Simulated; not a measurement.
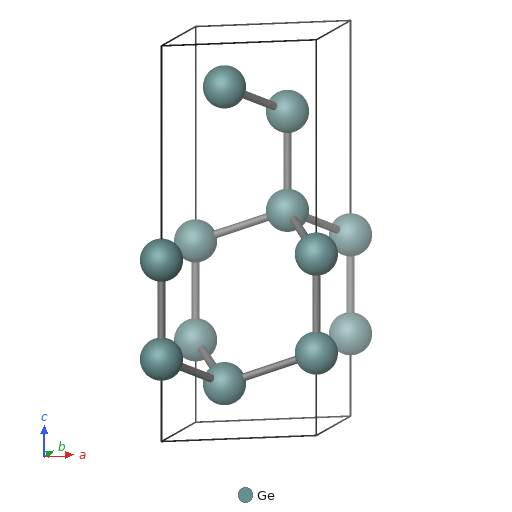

System: Ge, space group Fd-3m (No. 227). The picture shows the cell.

The given structure:
```yaml
crystal:
  lattice:
    - [2.83750, -2.83750, 0.00000]
    - [2.83750, 0.00000, -2.83750]
    - [5.67501, 5.67501, 5.67501]
  atoms:
    - { symbol: Ge, position: [0.66667, 0.66667, 0.54163] }
    - { symbol: Ge, position: [0.00000, 0.00000, 0.20830] }
    - { symbol: Ge, position: [0.33333, 0.33333, 0.87497] }
    - { symbol: Ge, position: [0.66667, 0.66667, 0.79163] }
    - { symbol: Ge, position: [0.00000, 0.00000, 0.45830] }
    - { symbol: Ge, position: [0.33333, 0.33333, 0.12497] }
```

Computed with an electronic-structure code: rigid opening of a crystal across a plane by lengthening cell vector c along the normal, one cut a cell, unrelaxed, by plane-wave density functional theory with PAW datasets, free energies less that of the undisturbed cell; scalar-relativistic. Level: r2SCAN, no spin polarisation.

wave cutoff 500 eV; k mesh 10×10×4; occupations Gaussian; smearing width 0.03 eV; k shift (0, 0, 0) (mesh steps); start relaxed; height of the cut 0 (fraction of cell vector c).

What does the calculation give for the separation energy, traction and gap on the k mesh against opening? The opening takes the values −0.30, 0.00, 0.25, 0.50, 1.00, 1.50, 2.00, 3.00, 4.50, 6.00 Å.

The energy levels off at about 2470 mJ/m², the work of separating the two rigid halves, or 1240 mJ/m² for each new face on average. The energy rises on both sides of the starting structure, which is therefore the lowest of these points. The separation energy is 575.9 mJ/m² at opening −0.30 Å and 2471.2 mJ/m² at 6.00 Å; the lowest computed point is at opening 0.00 Å (0.0 mJ/m²). The traction goes from −46.97 GPa at opening −0.30 Å to 0.00 GPa at 6.00 Å, not monotonically, with a high of 16.75 GPa at 0.50 Å.

```json
{"opening (Å)": "-0.30", "separation energy (mJ/m²)": "575.9", "traction (GPa)": "-46.97", "gap on the k mesh (eV)": "0.259"}
{"opening (Å)": "0.00", "separation energy (mJ/m²)": "0.0", "traction (GPa)": "0.00", "gap on the k mesh (eV)": "0.355"}
{"opening (Å)": "0.25", "separation energy (mJ/m²)": "192.3", "traction (GPa)": "13.08", "gap on the k mesh (eV)": "0.029"}
{"opening (Å)": "0.50", "separation energy (mJ/m²)": "577.0", "traction (GPa)": "16.75", "gap on the k mesh (eV)": "0.071"}
{"opening (Å)": "1.00", "separation energy (mJ/m²)": "1369.3", "traction (GPa)": "13.87", "gap on the k mesh (eV)": "0.000"}
{"opening (Å)": "1.50", "separation energy (mJ/m²)": "1942.2", "traction (GPa)": "8.93", "gap on the k mesh (eV)": "0.000"}
{"opening (Å)": "2.00", "separation energy (mJ/m²)": "2258.7", "traction (GPa)": "4.06", "gap on the k mesh (eV)": "0.000"}
{"opening (Å)": "3.00", "separation energy (mJ/m²)": "2440.6", "traction (GPa)": "0.57", "gap on the k mesh (eV)": "0.000"}
{"opening (Å)": "4.50", "separation energy (mJ/m²)": "2469.2", "traction (GPa)": "0.04", "gap on the k mesh (eV)": "0.000"}
{"opening (Å)": "6.00", "separation energy (mJ/m²)": "2471.2", "traction (GPa)": "0.00", "gap on the k mesh (eV)": "0.000"}
```

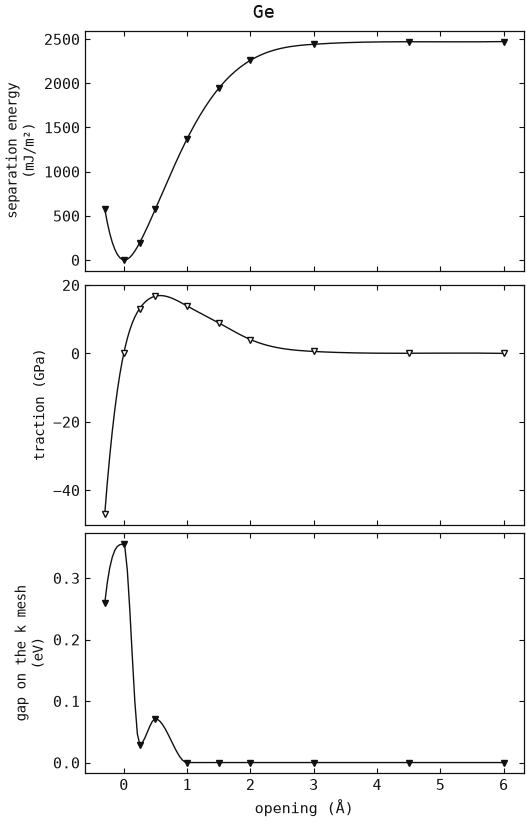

Limits of the calculation: gap closes along the scan on a mesh chosen for the insulator; narrow smearing for a metal.

Time and hardware: 10 of the runs behind this (r2SCAN single point; inputs of 6 atoms) needed 25 to 38 s of wall time each (median 27 s), on 2 threads of Arm Neoverse V1. Launch command: `dft run input.yaml --threads 2 --pin off --max-ram 5120MiB --backend cpu --events-out ev --progress --plain --runs-dir out`. The hosts were shared, and the program was a development build.
